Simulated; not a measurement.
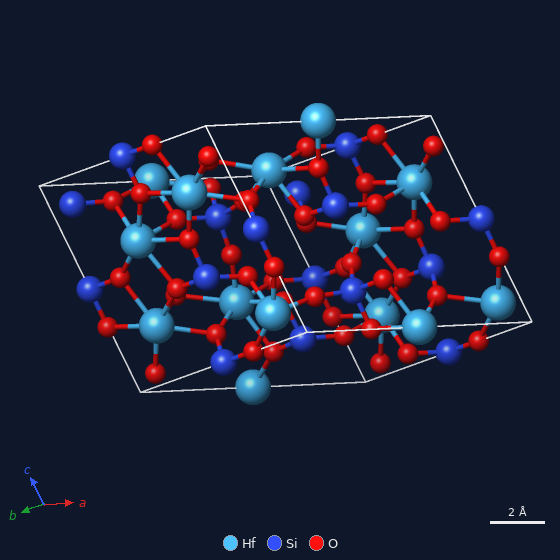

The crystal in a ball-and-stick representation, seen from a general direction. The frame is the supercell; atoms at its boundary are shown with their periodic copies. The host is HfSiO4, in a cell of 48 sites, and the cell is neutral.

### How does this supercell depart from the perfect host?

A hafnium vacancy. Around the empty site lie eight O at about 2.2 to 2.5 Å.

Results below were computed with DFT PBE, scalar-relativistic, plane waves, PAW; the settings were a kinetic-energy cutoff of 420 eV, a 2×2×2 k-point grid, Gaussian smearing of 0.01 eV, collinear spins.

### Does the calculation give a net moment?

Yes, a net moment of 4.0 μB per cell in this solution.

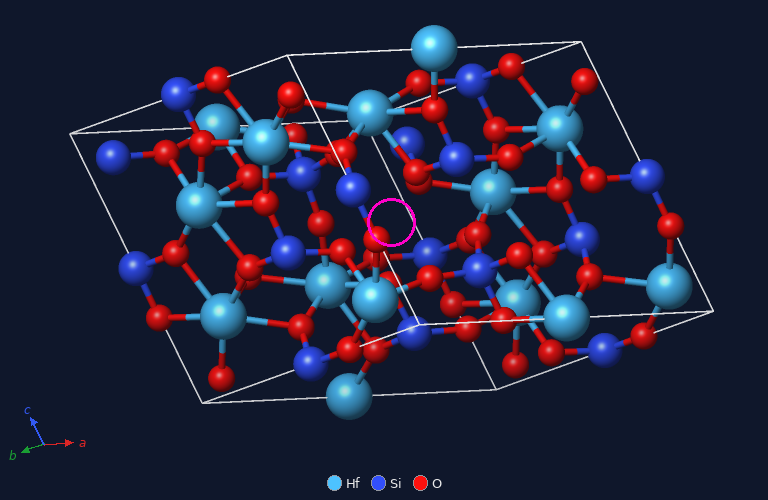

The same cell with a ring at the defect's site.

The atoms were relaxed in the host's cell with the program, DFT PBE, scalar-relativistic, plane waves, PAW.

The PBE relaxation behind this (47 atoms in its input) took 2.1 min (wall time) on 4 threads of AMD EPYC 9R45 (Zen 5), with a peak memory of 3 GiB. The machine was shared, so the time is rough. The program was a development build.
